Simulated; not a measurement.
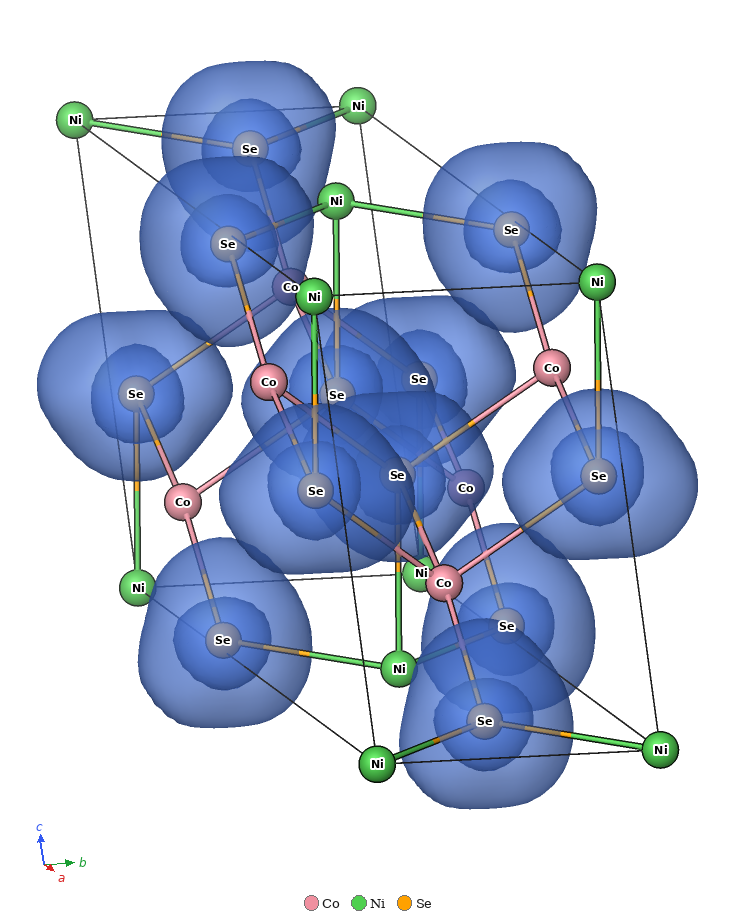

Figure 1: Co2NiSe4. Isosurface of the ELF at 0.65 (blue), seen slightly off an axis. Core shells and regions of very low density are left out. Sticks mark near contacts.

Space group C2/m; a structure from a database of computed crystals, not necessarily the ambient phase; changed on purpose from its base cell (volume × 0.88, shape and atoms relaxed); computed pressure about 20 GPa in this cell; computed without spin polarisation.

Level of theory: DFT PBEsol, scalar-relativistic, plane waves, PAW.

Core electrons are frozen (PAW), and the valence fields are smoothed inside the atomic spheres.

```
CELL_PARAMETERS angstrom
11.08442 0.00000 -0.24565
0.00000 3.44132 0.00000
-2.81280 0.00000 5.11021
ATOMIC_POSITIONS crystal
Co 0.26307 0.00000 0.28233
Co 0.76307 0.50000 0.28233
Co 0.23693 0.50000 0.71767
Co 0.73693 0.00000 0.71767
Ni 0.00000 0.00000 0.00000
Ni 0.50000 0.50000 0.00000
Se 0.11444 0.00000 0.45805
Se 0.61444 0.50000 0.45805
Se 0.38556 0.50000 0.54195
Se 0.88556 0.00000 0.54195
Se 0.36433 0.00000 0.02527
Se 0.86433 0.50000 0.02527
Se 0.13567 0.50000 0.97473
Se 0.63567 0.00000 0.97473
```

**What do the ELF domains correspond to?**

At this value the surface marks out eight regions wrapped around Se (the valence shell of each), counted in one cell of 14 atoms. Any copies at cell faces, edges or corners count once. Along the contacts the grid gives the following. Co–Se (2.24 Å): the ELF is about 0.55 at the midpoint. Ni–Se (2.31 Å): the ELF is about 0.45 at the midpoint.

Timing: the PBEsol fixed-volume relaxation behind this (7 atoms in its input) needed 82 s (wall time) on 2 threads of AMD EPYC 9R45 (Zen 5), with a peak memory of 1.3 GiB. The command was `dft run input.yaml --threads 2 --pin off --max-ram 5120MiB --backend cpu --events-out ev --progress --plain --runs-dir out`. The host was shared, so the time is rough. The program was a development build.
